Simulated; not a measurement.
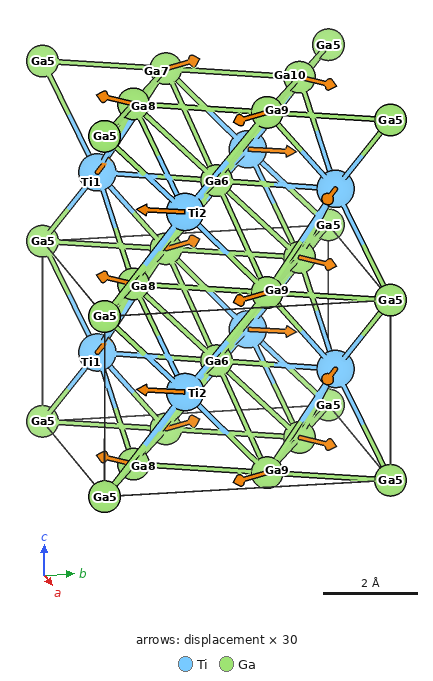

This is a relaxation of solid Ti₂Ga₃ (built on the database_83 type). The starting structure is drawn; orange arrows show the displacements (the part carried along by the change of the cell is left out), 30 times their true length.

Style: ball-and-stick. Shown: the cell of the calculation, repeated 1 × 1 × 2 with one cell outlined, slightly off an axis.

Case: structure reported for this formula (P4/m, No. 83).

All numbers below come from DFT r2SCAN, scalar-relativistic, plane waves, PAW. Settings: plane-wave cutoff 500 eV; k-point mesh 6 × 6 × 10; occupations gaussian; smearing width 0.1 eV; no spin polarisation; cell and atoms relaxed; force threshold 0.01 eV/Å; at most 80 steps.

### What did the optimiser do to the structure, and how much energy did it gain?

After 3 accepted moves (4 points after the start) the energy has fallen by 6.3 meV per atom. The largest force component goes from 0.24 to 0.0076 eV/Å. Pressure: −2.57 GPa at the start and −0.03 GPa at the end. The SCF was repeated once at an unchanged geometry on a basis and grid sized afresh for the cell, which shifted the energy by 0.2 meV per atom at most. The largest moves relative to the cell, 0.037 Å, are those of Ti and Ga atoms. Largest moves by element: Ga 0.037 Å, Ti 0.036 Å. Cell: a = b 6.284 → 6.242 Å (−0.7 %), c 4.010 → 3.976 Å (−0.8 %). Volume −2.2 %. Some distances before and after: Ga–Ga 2.709 → 2.624 Å, Ti–Ti 2.962 → 2.907 Å, Ti–Ti 2.869 → 2.921 Å, Ga–Ti 2.900 → 2.860 Å. The space group stays P4/m (No. 83). Cost: 2.2 min on 4 threads of Intel(R) Xeon(R) Platinum 8375C CPU @ 2.90GHz (Ice Lake) (shared host), peak memory 1.4 GiB.
